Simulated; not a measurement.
# TaSi₂: 8 runs along one coordinate

System: TaSi₂ (9 atoms in the cell).
Method: DFT PBE, scalar-relativistic, plane waves, PAW, no spin polarisation.

The 8 runs differ only in the geometry, by a shift of atoms along one path in a fixed cell. The shift s is measured from run 5: Ta1 moves along the Cartesian direction (0.00, 1.00, 0.00), and Ta2, Ta3, Si4, Si5, Si6, Si7 and Si8 with it in fixed proportion. The structure derives from an entry of the Crystallography Open Database.

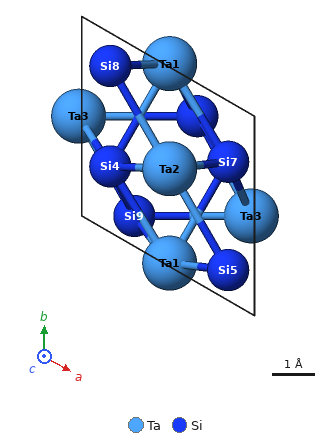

Figure 1. The structure of run 5 (ball-and-stick view of the cell of the calculation, along the c axis; atoms are numbered from 1 in the order of the input).

**Input of run 5**
```yaml
crystal:
  lattice:
    - [4.8057072896, 0.0, 0.0]
    - [-2.4028536448, 4.161864596, 0.0]
    - [0.0, 0.0, 6.5973471102]
  atoms:
    - { symbol: Ta, position: [0.5090103844, 0.0180207689, 0.5] }
    - { symbol: Ta, position: [0.5090103844, 0.4909896156, 0.8333333333] }
    - { symbol: Ta, position: [-0.0180207689, 0.4909896156, 0.1666666667] }
    - { symbol: Si, position: [0.1654814438, 0.3309628876, 0.5] }
    - { symbol: Si, position: [0.8476393518, 0.1523606482, 0.8333333333] }
    - { symbol: Si, position: [0.6690371124, 0.8345185562, 0.1666666667] }
    - { symbol: Si, position: [0.8476393518, 0.6952787036, 0.5] }
    - { symbol: Si, position: [0.1654814438, 0.8345185562, 0.8333333333] }
    - { symbol: Si, position: [0.3047212964, 0.1523606482, 0.1666666667] }
basis:
  ecutwfc: 420
kpoints:
  mp_grid: { grid: [12, 12, 6] }
hamiltonian:
  xc: pbe
scf:
  occupations: { method: gaussian, width: 0.15 }
output:
  forces: true
  stress: true
  eigenvalues: true
```

Command:
```bash
dft run input.yaml --threads 2 --pin off --max-ram 5120MiB --backend cpu --events-out ev --progress --plain --runs-dir out
```

Run 4 differs from it as follows:
```diff
-    - { symbol: Ta, position: [0.5090103844, 0.0180207689, 0.5] }
-    - { symbol: Ta, position: [0.5090103844, 0.4909896156, 0.8333333333] }
-    - { symbol: Ta, position: [-0.0180207689, 0.4909896156, 0.1666666667] }
-    - { symbol: Si, position: [0.1654814438, 0.3309628876, 0.5] }
-    - { symbol: Si, position: [0.8476393518, 0.1523606482, 0.8333333333] }
-    - { symbol: Si, position: [0.6690371124, 0.8345185562, 0.1666666667] }
-    - { symbol: Si, position: [0.8476393518, 0.6952787036, 0.5] }
-    - { symbol: Si, position: [0.1654814438, 0.8345185562, 0.8333333333] }
-    - { symbol: Si, position: [0.3047212964, 0.1523606482, 0.1666666667] }
+    - { symbol: Ta, position: [0.506006923, 0.0120138459, 0.5] }
+    - { symbol: Ta, position: [0.506006923, 0.493993077, 0.8333333333] }
+    - { symbol: Ta, position: [-0.0120138459, 0.493993077, 0.1666666667] }
+    - { symbol: Si, position: [0.1632946445, 0.326589289, 0.5] }
+    - { symbol: Si, position: [0.8454525525, 0.1545474475, 0.8333333333] }
+    - { symbol: Si, position: [0.673410711, 0.8367053555, 0.1666666667] }
+    - { symbol: Si, position: [0.8454525525, 0.690905105, 0.5] }
+    - { symbol: Si, position: [0.1632946445, 0.8367053555, 0.8333333333] }
+    - { symbol: Si, position: [0.309094895, 0.1545474475, 0.1666666667] }
```

**Results, with one run withheld**

```csv
run,shift s of Ta1 (Å),"free energy per atom, from the lowest run given (meV)",pressure (GPa),force along the path (eV/Å)
1,−0.2750,58.26,0.84,5.485
2,−0.1750,13.57,0.21,2.621
3,−0.0500,0.00,0.03,−0.648
4,−0.0250,?,?,?
5,0.0000,7.21,0.12,−1.954
6,0.0500,21.79,0.32,−3.304
7,0.0750,31.94,0.46,−4.007
8,0.1000,44.07,0.63,−4.733
```

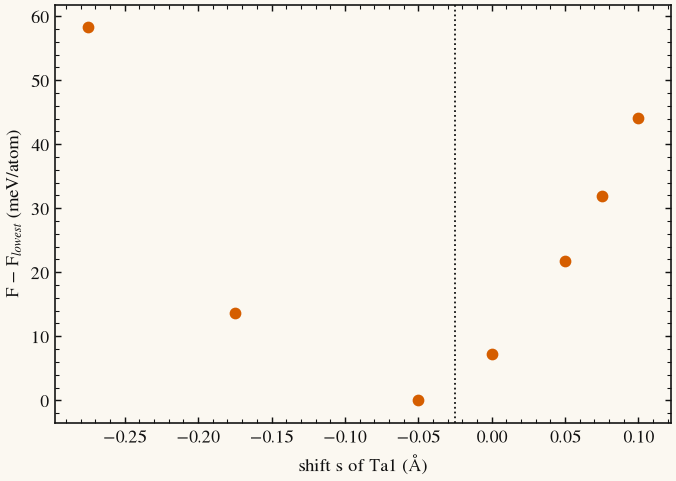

Figure 2. Free energy per atom of the runs given; the dotted line marks run 4.

Estimate the energy of run 4 from the others.

A cubic polynomial in the coordinate, fitted to the 7 runs given, misses them by at most 0.17 meV per atom. With x = s + 0.0393, it reads F = 0.79164 + 105.66 x + 1471.6 x² − 45.286 x³ (meV per atom). At run 4 it gives 2.60 meV per atom, and the run itself gives 2.70. The slope of the fit gives a force −dF/ds of −1.329 eV/Å along the path (summed over the atoms that move), and the printed forces give −1.297 eV/Å. The fit has its minimum at s = −0.0751 Å.

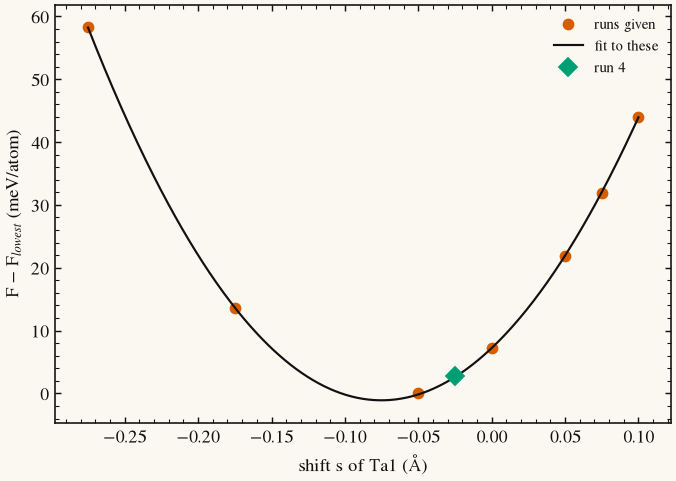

Figure 3. The fit and the withheld run.

**Output, shortened to warnings, some set-up lines, iterations and results (run 4)**
```
Basis set: ecut = 420 eV, 2543 PW (Γ), exchange–correlation on 72×72×90 points (8 copies of the dense FFT grid, shifted against one another)
Symmetry: 6 space group operations
k-points: 100 of 864 (time reversal used)
Initial density: superposition of atomic densities (neutral atoms: chi_scale 0, normalization atom), corrected by the library's trained network
[...]
SCF iter   1: F=—  HF=-33615.904501 eV  |F-HF|=—  |Δ(HF+E_count)|=         —  Δρ=3.96e-3  dr2=1.36e-2  ethr=1.77e-3  ⟨swp⟩=6.8  Hψ=18861  notcnv=0
SCF iter   2: F=—  HF=-33615.905374 eV  |F-HF|=—  |Δ(HF+E_count)|=   8.73e-4  Δρ=2.21e-3  dr2=3.35e-3  ethr=2.16e-5  ⟨swp⟩=2.2  Hψ=6111  notcnv=0  defer=1
SCF iter   3: F=—  HF=-33615.906205 eV  |F-HF|=—  |Δ(HF+E_count)|=   8.31e-4  Δρ=4.95e-4  dr2=2.90e-4  ethr=5.32e-6  ⟨swp⟩=2.0  Hψ=5623  notcnv=0  defer=1
SCF iter   4: F=—  HF=-33615.906189 eV  |F-HF|=—  |Δ(HF+E_count)|=   1.57e-5  Δρ=9.38e-5  dr2=1.30e-5  ethr=4.61e-7  ⟨swp⟩=2.7  Hψ=5654  notcnv=0  defer=1
SCF iter   5: F=—  HF=-33615.906158 eV  |F-HF|=—  |Δ(HF+E_count)|=   3.10e-5  Δρ=1.46e-5  dr2=2.64e-7  ethr=2.06e-8  ⟨swp⟩=2.1  Hψ=5602  notcnv=0  defer=1
SCF iter   6: F=-33615.906158 eV  HF=-33615.906158 eV  |F-HF|=2.60e-9  |Δ(HF+E_count)|=   7.94e-9  Δρ=2.40e-6  dr2=7.75e-9  ethr=1.59e-10  ⟨swp⟩=9.6  Hψ=17606  notcnv=0
SCF 1 converged in 6 iterations: F = -33615.906158 eV  dr2 = 7.75e-9
SCF converged after 6 iterations
Free energy (F): -33615.906158 eV
Harris-Foulkes:  -33615.906158 eV  (|F-HF|=2.60e-9)
Internal energy: -33615.865989 eV  (E = F + TS)
E sigma→0 (E₀):  -33615.886073 eV
Entropy (-TS):   -0.040169 eV (-4.463 meV/atom)
Fermi energy:    14.985778 eV
--- Per-component energies (eV) ---
  E_band       = -269.168370
  E_kinetic    = 1359.084743
  E_local      = -2361.055677  (includes V_loc(G=0)·N_el)
  E_nonlocal   = 195.562596
  E_hartree    = 900.196728
  E_xc         = -997.190167
  E_vxc        = -907.192487  (∫ρ·V_xc dr)
  E_paw        = -28267.268416  (= ΣΔE_a)
  E_vpaw       = -355.964070  (= ΣTr[D̂ρ^β])
  E_aug_tail   = 0.000503  (compensation charges beyond the density's cutoff)
  E_ewald      = -4445.196297
  E_smearing   = -0.040169  (= −TS)
  E_closure    = -0.000000  (closes the sum)
  Σ components = -33615.906158   (vs F -33615.906158, Δ=0.00e0)
--- Forces (eV/Å), atoms counted from 1 ---
  atom   1  Ta    -0.00000000    -0.37086612     0.00000000
  atom   2  Ta    -0.32117948     0.18543306    -0.00000000
  atom   3  Ta     0.32117948     0.18543306     0.00000000
  atom   4  Si    -0.00000000    -0.02696416     0.00000000
  atom   5  Si    -0.04991950     0.02882104    -0.00000000
  atom   6  Si     0.02335165     0.01348208     0.00000000
  atom   7  Si     0.00000000    -0.05764208    -0.00000000
  atom   8  Si    -0.02335165     0.01348208     0.00000000
  atom   9  Si     0.04991950     0.02882104    -0.00000000
  max |Σ_I F_I| component: 9.02e-17 eV/Å
--- Stress (GPa, compression-positive) ---
        0.051264      -0.000000       0.000000
       -0.000000       0.051264      -0.000000
        0.000000      -0.000000       0.092123
  P = ⅓ Tr σ = 0.0649 GPa (0.649 kbar)
```

Notes: Spin–orbit coupling is left out, which matters for Ta.

Time and hardware: 8 timed runs behind this (PBE single point; inputs of 9 atoms) needed 33 to 39 s of wall time each (median 38 s), on 2 threads of Intel Xeon at 2.5 GHz (Skylake/Cascade Lake). The hosts were shared, and the program was a development build.
